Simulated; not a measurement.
**Run report: BaSr3Ti4O12 (charge +0.25), single-point calculation**

System: BaSr3Ti4O12 (P4/mmm, 20 atoms in the cell, total charge +0.25).
Method: DFT PBE+U, scalar-relativistic, plane waves, PAW, Ueff = 4 eV on Ti d, no spin polarisation.

The structure derives from a Materials Project entry. Figures and captions count atoms from 1; the log counts them from 0 in places.

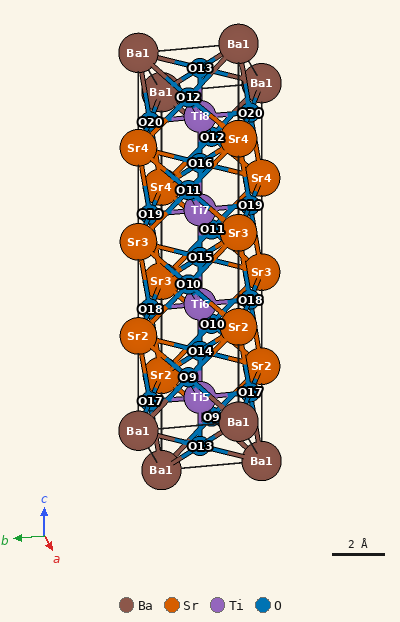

**Figure 1.** The structure as given in the input (ball-and-stick view of the cell of the calculation, seen at an oblique angle; atoms are numbered from 1 in the order of the input).

## Results in brief

```tsv
quantity	value
outcome	converged
space group (tolerance 0.01 Å)	P4/mmm (123)
electrons treated	159.750
free energy	−33411.6555 eV
Fermi energy	9.776 eV
gap on the k-point mesh	none (metallic)
pressure	1.00 GPa
largest force (length of the vector)	0.079 eV/Å
hardware	4 threads of Intel Xeon (Granite Rapids), 32 GiB of memory available, shared host
wall time	37 s (CPU time 2.4 min)
peak memory	1.6 GiB
```

## Input file
```yaml
crystal:
  lattice:
    - [3.968352, 0.0, 0.0]
    - [0.0, 3.968352, 0.0]
    - [0.0, 0.0, 15.876415]
  atoms:
    - { symbol: Ba, position: [0.0, 0.0, 0.0] }
    - { symbol: Sr, position: [0.0, 0.0, 0.25092] }
    - { symbol: Sr, position: [0.0, 0.0, 0.5] }
    - { symbol: Sr, position: [0.0, 0.0, 0.74908] }
    - { symbol: Ti, position: [0.5, 0.5, 0.128175] }
    - { symbol: Ti, position: [0.5, 0.5, 0.375439] }
    - { symbol: Ti, position: [0.5, 0.5, 0.624561] }
    - { symbol: Ti, position: [0.5, 0.5, 0.871825] }
    - { symbol: O, position: [0.0, 0.5, 0.129738] }
    - { symbol: O, position: [0.0, 0.5, 0.375192] }
    - { symbol: O, position: [0.0, 0.5, 0.624808] }
    - { symbol: O, position: [0.0, 0.5, 0.870262] }
    - { symbol: O, position: [0.5, 0.5, 0.0] }
    - { symbol: O, position: [0.5, 0.5, 0.251433] }
    - { symbol: O, position: [0.5, 0.5, 0.5] }
    - { symbol: O, position: [0.5, 0.5, 0.748567] }
    - { symbol: O, position: [0.5, 0.0, 0.129738] }
    - { symbol: O, position: [0.5, 0.0, 0.375192] }
    - { symbol: O, position: [0.5, 0.0, 0.624808] }
    - { symbol: O, position: [0.5, 0.0, 0.870262] }
total_charge: 0.25
basis:
  ecutwfc: 500
  fft_grid_basis: typed
kpoints:
  mp_grid: { grid: [6, 6, 2] }
hamiltonian:
  xc: pbe
  hubbard: { sites: [{ species: Ti, l: d, u_eff: 4.0 }] }
scf:
  occupations: { method: gaussian, width: 0.05 }
output:
  forces: true
  stress: true
  eigenvalues: true
  bader: true
  write_density: true
  volumetric_format: npy
```

Launched with:
```bash
dft run input.yaml --threads 4 --pin off --max-ram 8192MiB --backend cpu --events-out ev --progress --plain --runs-dir out
```

## What the program printed
```
Ba: projections on atomic orbitals take those of the free atom [Kr 4d10] 5s2 5p6 6s2, of charge +0.00 (hamiltonian.pseudopotentials.projection_atoms); the dataset's partial waves leave at most 9.7e-6 of an orbital's norm unspanned inside its sphere
Sr: projections on atomic orbitals take those of the free atom [Ar 3d10] 4s2 4p6 5s2, of charge +0.00 (hamiltonian.pseudopotentials.projection_atoms); the dataset's partial waves leave at most 2.8e-6 of an orbital's norm unspanned inside its sphere
Ti: projections on atomic orbitals take those of the free atom [Ne] 3s2 3p6 3d2 4s2, of charge +0.00 (hamiltonian.pseudopotentials.projection_atoms); the dataset's partial waves leave at most 4.1e-7 of an orbital's norm unspanned inside its sphere
O: projections on atomic orbitals take those of the free atom [He] 2s2 2p4, of charge +0.00 (hamiltonian.pseudopotentials.projection_atoms); the dataset's partial waves leave at most 1.9e-8 of an orbital's norm unspanned inside its sphere
Engine: dft, x86_64-unknown-linux-gnu
Pseudopotentials: kind: paw
Pseudopotential: Ba, paw, valence charge 10, recommended cutoff 420 eV (normal), Ba.paw
Pseudopotential: Sr, paw, valence charge 10, recommended cutoff 420 eV (normal), Sr.paw
Pseudopotential: Ti, paw, valence charge 12, recommended cutoff 420 eV (normal), Ti.paw
Pseudopotential: O, paw, valence charge 6, recommended cutoff 420 eV (normal), O.paw
Functional definition: PBE
  parameter kappa = 0.804
  parameter beta = 0.06672455060314922
  exchange = pbe_x(kappa = kappa, mu = beta*pi^2/3)
  correlation = pbe_c(beta = beta)
Crystal: 20 atoms, lattice volume = 250.019 Å³
Basis set: ecut = 500 eV, 6361 PW (Γ), exchange–correlation on 60×60×240 points (8 copies of the dense FFT grid, shifted against one another)
Bands: 100, of which v1, the nominal top of the filled ones, is band 80 counted from 1 (79 counted from 0)
Symmetry: 16 space group operations
Space group: P4/mmm (ITA 123), of the structure as read, at distance tolerance 6.3e-5 Å
k-points: 20 of 72
Non-local potential: Ba, projectors of the file, l = 0: 3, l = 1: 2, l = 2: 2, l = 3: 2
Non-local potential: Sr, projectors of the file, l = 0: 3, l = 1: 2, l = 2: 2
Non-local potential: Ti, projectors of the file, l = 0: 3, l = 1: 2, l = 2: 3, l = 3: 1
Non-local potential: O, projectors of the file, l = 0: 2, l = 1: 2, l = 2: 1
PAW form: soft (Blöchl's): semilocal exchange-correlation on the pseudo side does not see the compensation charge
PAW one-centre angular grid: Ba, 194 points (default); XC on 64 Gauss nodes
PAW one-centre angular grid: Sr, 110 points (default); XC on 64 Gauss nodes
PAW one-centre angular grid: Ti, 590 points (default); XC on 64 Gauss nodes
PAW one-centre angular grid: O, 110 points (default); XC on 64 Gauss nodes
Initial density: superposition of atomic densities (chi_scale 0.1, normalization cell, long waves of neutral atoms scaled as one to the charged cell's electrons under a Hubbard term (reshape's long-wave potential 0.53 eV rms, cloud 2.81 Å wide))
Initial wavefunctions: pseudopotential atomic-orbital guess
Functional: x = pbe(κ = 0.804, μ = 0.2195149727645171), c = pbe(β = 0.06672455060314922)
SCF iter   1: F=—  HF=-33413.810718 eV  |F-HF|=—  |Δ(HF+E_count)|=         —  Δρ=5.98e-2  dr2=1.20e1  ethr=3.10e-3  ⟨swp⟩=8.7  Hψ=9927  notcnv=0  defer=7
preconditioner: auto → Kerker (q_TF=auto, 2.532 Å⁻¹)  [metal: Δε(μ)=0.039 eV  Ē_g=12.873 eV  σ=0.050 eV  W_gap=0.39  n_scr=68 (ndim 8)  ℏωp=25.7 eV  f_vac=0.000  D(μ)=3.76/eV (n_scr^D=20)]
SCF iter   2: F=—  HF=-33412.240560 eV  |F-HF|=—  |Δ(HF+E_count)|=    1.57e0  Δρ=3.39e-2  dr2=3.59e0  ethr=3.10e-3  ⟨swp⟩=3.2  Hψ=4057  notcnv=0  defer=262
SCF iter   3: F=—  HF=-33411.825854 eV  |F-HF|=—  |Δ(HF+E_count)|=   4.15e-1  Δρ=1.46e-2  dr2=1.19e0  ethr=2.25e-3  ⟨swp⟩=2.6  Hψ=2769  notcnv=0  defer=262
SCF iter   4: F=—  HF=-33411.711689 eV  |F-HF|=—  |Δ(HF+E_count)|=   1.14e-1  Δρ=6.84e-3  dr2=4.35e-1  ethr=7.46e-4  ⟨swp⟩=3.0  Hψ=3066  notcnv=0  defer=260
SCF iter   5: F=—  HF=-33411.686165 eV  |F-HF|=—  |Δ(HF+E_count)|=   2.55e-2  Δρ=3.02e-3  dr2=2.14e-1  ethr=2.73e-4  ⟨swp⟩=2.8  Hψ=2629  notcnv=0  defer=256
SCF iter   6: F=—  HF=-33411.670561 eV  |F-HF|=—  |Δ(HF+E_count)|=   1.56e-2  Δρ=2.78e-3  dr2=1.06e-1  ethr=1.34e-4  ⟨swp⟩=3.0  Hψ=2628  notcnv=0  defer=256
SCF iter   7: F=—  HF=-33411.664410 eV  |F-HF|=—  |Δ(HF+E_count)|=   6.15e-3  Δρ=3.45e-3  dr2=8.44e-2  ethr=6.64e-5  ⟨swp⟩=3.4  Hψ=3348  notcnv=0  defer=264
SCF iter   8: F=—  HF=-33411.656107 eV  |F-HF|=—  |Δ(HF+E_count)|=   8.30e-3  Δρ=1.85e-3  dr2=8.29e-3  ethr=5.29e-5  ⟨swp⟩=3.2  Hψ=2679  notcnv=0  defer=269
SCF iter   9: F=—  HF=-33411.657015 eV  |F-HF|=—  |Δ(HF+E_count)|=   9.08e-4  Δρ=1.71e-3  dr2=2.00e-2  ethr=5.19e-6  ⟨swp⟩=2.6  Hψ=3218  notcnv=0  defer=263
SCF iter  10: F=—  HF=-33411.655776 eV  |F-HF|=—  |Δ(HF+E_count)|=   1.24e-3  Δρ=4.06e-4  dr2=1.99e-3  ethr=5.19e-6  ⟨swp⟩=2.0  Hψ=2354  notcnv=0  defer=263
SCF iter  11: F=—  HF=-33411.655710 eV  |F-HF|=—  |Δ(HF+E_count)|=   6.60e-5  Δρ=2.55e-4  dr2=4.14e-4  ethr=1.25e-6  ⟨swp⟩=2.1  Hψ=2253  notcnv=0  defer=263
SCF iter  12: F=—  HF=-33411.655676 eV  |F-HF|=—  |Δ(HF+E_count)|=   3.41e-5  Δρ=1.40e-4  dr2=1.43e-4  ethr=2.59e-7  ⟨swp⟩=2.0  Hψ=2580  notcnv=0  defer=263
SCF iter  13: F=—  HF=-33411.655655 eV  |F-HF|=—  |Δ(HF+E_count)|=   2.04e-5  Δρ=8.26e-5  dr2=9.46e-5  ethr=8.94e-8  ⟨swp⟩=2.0  Hψ=2652  notcnv=0  defer=263
SCF iter  14: F=—  HF=-33411.655494 eV  |F-HF|=—  |Δ(HF+E_count)|=   1.62e-4  Δρ=3.16e-5  dr2=7.93e-6  ethr=5.92e-8  ⟨swp⟩=1.9  Hψ=2164  notcnv=0  defer=267
SCF iter  15: F=—  HF=-33411.655493 eV  |F-HF|=—  |Δ(HF+E_count)|=   7.00e-7  Δρ=2.39e-5  dr2=2.96e-6  ethr=4.97e-9  ⟨swp⟩=2.0  Hψ=2547  notcnv=0  defer=267
SCF iter  16: F=—  HF=-33411.655493 eV  |F-HF|=—  |Δ(HF+E_count)|=   1.67e-7  Δρ=1.36e-5  dr2=5.31e-7  ethr=1.85e-9  ⟨swp⟩=2.0  Hψ=2786  notcnv=0  defer=267
SCF iter  17: F=-33411.655493 eV  HF=-33411.655493 eV  |F-HF|=3.12e-8  |Δ(HF+E_count)|=   5.93e-8  Δρ=3.98e-6  dr2=5.79e-8  ethr=6.26e-11  ⟨swp⟩=14.5  Hψ=13511  notcnv=0
SCF 1 converged in 17 iterations: F = -33411.655493 eV  dr2 = 5.79e-8
  greatest PAW one-centre occupation: 0.999 electrons in one spin orbital (limit 2), on the Ti atom at site 6 (counted from 0), in its partial waves of l = 0
```

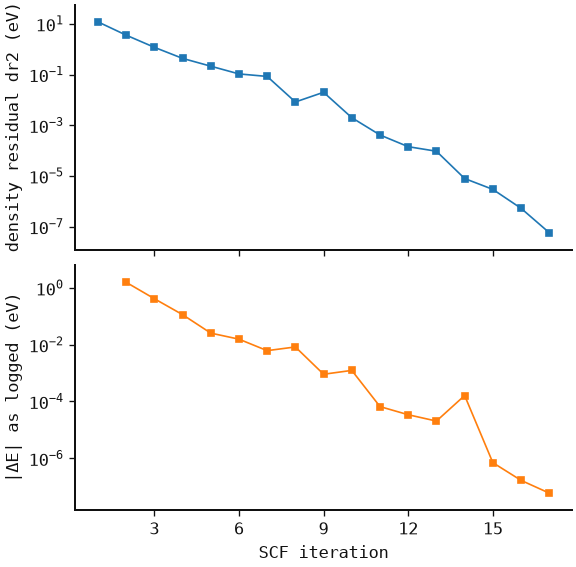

**Figure 2.** Convergence of the self-consistent field: density residual dr2 and size of the energy change against the SCF iteration. The residual comes down, with one marked jump up, by a factor of about 2.5, at step 9.

```
SCF converged after 17 iterations
Free energy (F): -33411.655493 eV
Harris-Foulkes:  -33411.655493 eV  (|F-HF|=3.12e-8)
Internal energy: -33411.649535 eV  (E = F + TS)
E sigma→0 (E₀):  -33411.652514 eV
Entropy (-TS):   -0.005958 eV (-0.298 meV/atom)
Fermi energy:    9.775627 eV
--- Per-component energies (eV) ---
  E_band       = -834.173641
  E_kinetic    = 4094.898779
  E_local      = -9392.561622  (includes V_loc(G=0)·N_el)
  E_nonlocal   = 1241.767619
  E_hartree    = 3356.529033
  E_xc         = -1976.149314
  E_vxc        = -2256.446683  (∫ρ·V_xc dr)
  E_hubbard    = 13.366187  (on-site DFT+U / exact-exchange correction)
  E_vhub       = 9.287698  (the Hubbard potential's part of the band-sum identity)
  E_paw        = -19380.673130  (= ΣΔE_a)
  E_vpaw       = -1244.197724  (= ΣTr[D̂ρ^β])
  E_aug_tail   = 0.013087  (compensation charges beyond the density's cutoff)
  E_ewald      = -11368.840175
  E_smearing   = -0.005958  (= −TS)
  E_closure    = -0.000000  (closes the sum)
  E_deformation_potential = 5.070918  (in the stress; not in F)
  Σ components = -33411.655493   (vs F -33411.655493, Δ=0.00e0)
--- Forces (eV/Å), atoms counted from 1 ---
  atom   1  Ba    -0.00000000    -0.00000000     0.00000000
  atom   2  Sr     0.00000000     0.00000000     0.04048174
  atom   3  Sr     0.00000000     0.00000000     0.00000000
  atom   4  Sr     0.00000000     0.00000000    -0.04048174
  atom   5  Ti     0.00000000     0.00000000    -0.04290694
  atom   6  Ti     0.00000000     0.00000000     0.00491039
  atom   7  Ti     0.00000000     0.00000000    -0.00491039
  atom   8  Ti     0.00000000     0.00000000     0.04290694
  atom   9  O      0.00000000     0.00000000     0.01490807
  atom  10  O      0.00000000     0.00000000     0.05750338
  atom  11  O      0.00000000     0.00000000    -0.05750338
  atom  12  O      0.00000000     0.00000000    -0.01490807
  atom  13  O     -0.00000000     0.00000000     0.00000000
  atom  14  O      0.00000000     0.00000000     0.07888126
  atom  15  O      0.00000000     0.00000000     0.00000000
  atom  16  O      0.00000000     0.00000000    -0.07888126
  atom  17  O      0.00000000     0.00000000     0.01490807
  atom  18  O      0.00000000     0.00000000     0.05750338
  atom  19  O      0.00000000     0.00000000    -0.05750338
  atom  20  O      0.00000000     0.00000000    -0.01490807
  max |Σ_I F_I| component: 3.47e-17 eV/Å
--- Stress (GPa, compression-positive) ---
        1.018621       0.000000       0.000000
        0.000000       1.018621       0.000000
        0.000000       0.000000       0.974124
  P = ⅓ Tr σ = 1.0038 GPa (10.038 kbar)
--- Band table (eV; the first three rows and the last of 20) ---
  k-point 0: bands = ["-47.8642", "-47.8636", "-47.8515", "-47.8505", "-24.0895", "-24.0668", "-24.0586", "-24.0404", "-24.0404", "-24.0396", "-24.0396", "-24.0351", "-24.0280", "-24.0280", "-24.0269", "-24.0269", "-23.0080", "-22.9012", "-22.9005", "-14.9112", "-7.6008", "-7.5156", "-7.4730", "-7.3942", "-6.4484", "-6.4474", "-6.4322", "-6.4202", "-6.4142", "-6.4006", "-6.3893", "-6.2082", "-4.9863", "-4.9863", "-4.8867", "-4.8867", "-4.8839", "-4.8839", "-4.8623", "-4.5917", "-4.4904", "-0.0425", "-0.0425", "0.0001", "5.5739", "6.2223", "6.4038", "6.8957", "6.8957", "6.9253", "6.9253", "6.9581", "6.9581", "7.0809", "7.1039", "7.1039", "7.4926", "7.8396", "7.8396", "7.9321", "8.1675", "8.1675", "8.2482", "8.2541", "8.2623", "8.3041", "8.3086", "8.3086", "8.6871", "8.6871", "8.6926", "9.0216", "9.0216", "9.1821", "9.1821", "9.1984", "9.1984", "9.4405", "9.4576", "9.4576", "12.1065", "12.1083", "12.1083", "12.1588", "12.1806", "12.2432", "12.9008", "12.9008", "12.9674", "12.9674", "13.5910", "13.5941", "13.6125", "13.6172", "13.6325", "13.6468", "13.6468", "14.7684", "14.8845", "15.0875"]
  k-point 1: bands = ["-47.8642", "-47.8636", "-47.8514", "-47.8506", "-24.0836", "-24.0799", "-24.0467", "-24.0404", "-24.0404", "-24.0398", "-24.0396", "-24.0396", "-24.0280", "-24.0280", "-24.0269", "-24.0269", "-23.0080", "-22.9012", "-22.9004", "-14.9112", "-7.5863", "-7.5364", "-7.4755", "-7.3853", "-6.4613", "-6.4490", "-6.4287", "-6.4272", "-6.4085", "-6.4027", "-6.3624", "-6.2214", "-4.9863", "-4.9863", "-4.8867", "-4.8867", "-4.8838", "-4.8838", "-4.8536", "-4.6110", "-4.4789", "-0.0425", "-0.0425", "0.0001", "5.7217", "5.8591", "6.7402", "6.8975", "6.8975", "6.9360", "6.9360", "6.9379", "6.9379", "6.9587", "7.1173", "7.1173", "7.6390", "7.7509", "7.8336", "7.8336", "8.0119", "8.0460", "8.0780", "8.0780", "8.5265", "8.5401", "8.5401", "8.5457", "8.5457", "8.5977", "8.9758", "9.0485", "9.0621", "9.0621", "9.0725", "9.0725", "9.3154", "9.3154", "9.4022", "9.4022", "12.1167", "12.1333", "12.2032", "12.2359", "12.3703", "12.3703", "12.3733", "12.3733", "13.4009", "13.4009", "13.4858", "13.4858", "13.5946", "13.6057", "13.6220", "13.6316", "14.0313", "14.0315", "15.2083", "15.3640"]
  k-point 2: bands = ["-47.8640", "-47.8634", "-47.8513", "-47.8505", "-24.0877", "-24.0656", "-24.0577", "-24.0529", "-24.0520", "-24.0410", "-24.0399", "-24.0391", "-24.0391", "-24.0346", "-24.0275", "-24.0264", "-23.0024", "-22.8956", "-22.8949", "-14.8829", "-7.4890", "-7.4772", "-7.4049", "-7.3489", "-6.5085", "-6.4980", "-6.4488", "-6.4302", "-6.4063", "-6.3934", "-6.3897", "-6.2791", "-4.9754", "-4.8757", "-4.8734", "-4.8730", "-4.8675", "-4.7651", "-4.7619", "-4.6138", "-4.5329", "-0.0267", "-0.0244", "0.0068", "5.5512", "6.1710", "6.2457", "6.5608", "6.6356", "6.6836", "6.7181", "6.8674", "6.9157", "6.9308", "7.0086", "7.0603", "7.1079", "7.4169", "7.4832", "7.7190", "7.9282", "8.0163", "8.0812", "8.2298", "8.2968", "8.4288", "8.4371", "8.4709", "8.6129", "8.6469", "8.6849", "8.7267", "8.7537", "8.8279", "8.9490", "8.9652", "8.9836", "9.0553", "9.3078", "9.3093", "12.1385", "12.5418", "12.5444", "12.5649", "12.5851", "12.6330", "12.9200", "12.9866", "13.0145", "13.0708", "13.6054", "13.6472", "13.6583", "14.0226", "14.0361", "14.0797", "14.2944", "15.1534", "15.2549", "15.5389"]
  k-point 19: bands = ["-47.8622", "-47.8622", "-47.8495", "-47.8494", "-24.0863", "-24.0863", "-24.0854", "-24.0854", "-24.0739", "-24.0739", "-24.0737", "-24.0726", "-24.0726", "-24.0721", "-24.0414", "-24.0352", "-22.9736", "-22.8666", "-22.8666", "-14.7181", "-6.7641", "-6.6893", "-6.6570", "-6.6570", "-6.5706", "-6.5706", "-6.3694", "-6.3684", "-6.3684", "-6.2946", "-6.2934", "-6.2934", "-5.1368", "-5.0506", "-5.0506", "-4.9797", "-4.9037", "-4.7884", "-4.7884", "-4.6433", "-4.6433", "-0.5748", "-0.5748", "-0.3142", "5.1870", "5.1971", "5.2934", "5.3007", "5.7659", "5.7976", "5.7992", "5.8048", "5.8083", "5.8119", "5.9268", "6.0449", "6.3373", "6.4578", "6.4578", "6.7502", "6.7564", "6.7564", "7.0096", "7.0096", "7.4314", "7.4314", "7.4661", "7.5282", "8.6019", "8.6019", "8.9184", "8.9184", "9.6187", "9.6187", "9.6485", "9.6485", "9.7374", "9.7388", "9.7845", "9.8052", "13.6941", "13.6941", "13.7080", "13.7080", "13.9966", "14.0117", "14.0513", "14.0513", "14.0683", "14.0683", "14.1350", "14.1354", "14.9794", "15.0441", "16.6064", "16.6125", "16.8598", "16.8598", "16.9411", "16.9411"]
Occupation matrices written to [file]
--- Bader charges: 20 sites ---
  site symbol  charge [e]  shift [e]
     0     Ba      1.5311     0.0000
     1     Sr      1.6036     0.0000
     2     Sr      1.6039     0.0000
     3     Sr      1.6036     0.0000
     4     Ti      2.3641     0.0031
     5     Ti      2.3721     0.0033
     6     Ti      2.3721     0.0033
     7     Ti      2.3641     0.0031
     8      O     -1.2915     0.0011
     9      O     -1.3030     0.0010
    10      O     -1.3030     0.0010
    11      O     -1.2914     0.0011
    12      O     -1.3033     0.0006
    13      O     -1.2896     0.0013
    14      O     -1.3044     0.0012
    15      O     -1.2896     0.0013
    16      O     -1.2915     0.0011
    17      O     -1.3030     0.0010
    18      O     -1.3030     0.0010
    19      O     -1.2915     0.0011
  estimated error of the sums over rays = 4.9e-4 e
```

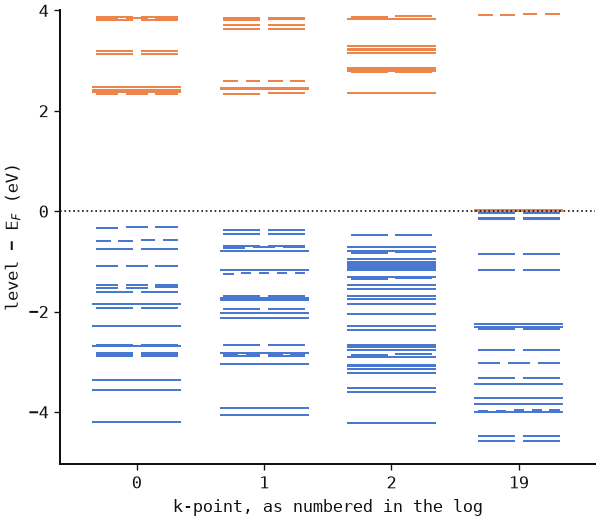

**Figure 3.** Kohn–Sham levels near the Fermi level (dotted) at the few k-points that the log prints; levels within 0.02 eV of each other stand side by side. The system is metallic on the full mesh.
